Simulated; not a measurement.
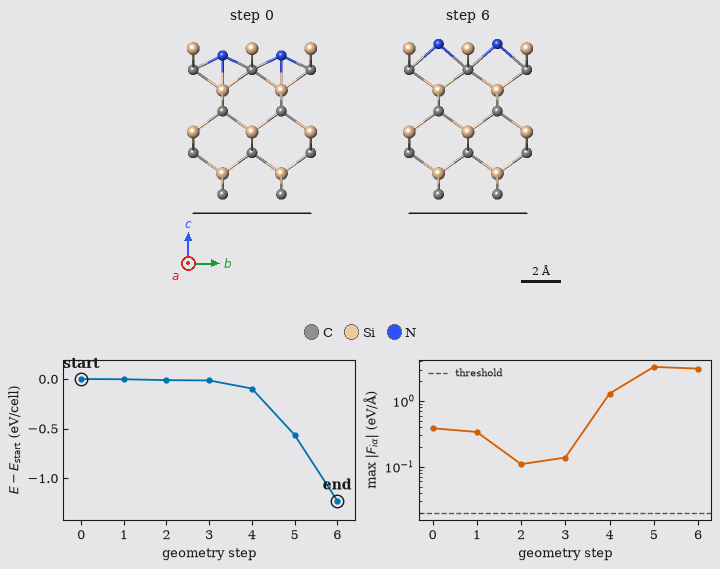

First and last geometry of a constrained relaxation of a slab of composition Si4C4N (cut from the F-43m phase), with the history of the run. A ball-and-stick model of the 2 × 2 repeat of the cell, outlined in the plane, without the vacuum, seen along the a axis.

Case: N over the place (2/4, 2/4) of the surface cell, its height relaxed. The slab is the (1 0 0) face of SiC with N on it. 8 atoms are held fixed.

Level of theory: DFT PBEsol, scalar-relativistic, plane waves, PAW. Set-up: plane-wave cutoff 420 eV; k-point mesh 9 × 9 × 1; occupations gaussian; smearing width 0.05 eV; collinear spin; dipole correction; atoms relaxed in a fixed cell; force threshold 0.02 eV/Å; at most 25 steps.

**Did the run converge, and what did it change?**

The run was cut off at its time limit before the relaxation converged, so the last structure is only a point on the way. The energy falls by 1.224 eV per cell of the calculation in 6 geometry steps. Largest force component: 0.39 eV/Å at the start, 3.1 eV/Å at the end. The atom that moves furthest is the N atom (0.60 Å along the normal (+c)). Si and C stay in place. The cell stays as it was. Near-neighbour distances that change, for instance: N–Si 1.833 → 2.435 Å, C–N 1.713 → 2.049 Å. Near contacts open: N–Si (1.83 → 2.43 Å).

Limits of the set-up: the periodic images lie only 3.1 Å apart, so the values are limited by the cell's size.

The PBEsol relaxation behind this (9 atoms in its input) was stopped at its time limit after 6.2 min of wall time on 2 threads of Intel Xeon Platinum 8259CL (Skylake/Cascade Lake), with a peak memory of 1.1 GiB. Launch command: `dft run input.yaml --threads 2 --pin off --max-ram 5120MiB --backend cpu --events-out ev --progress --plain --runs-dir out`. The host was shared with other jobs. The program was a development build.
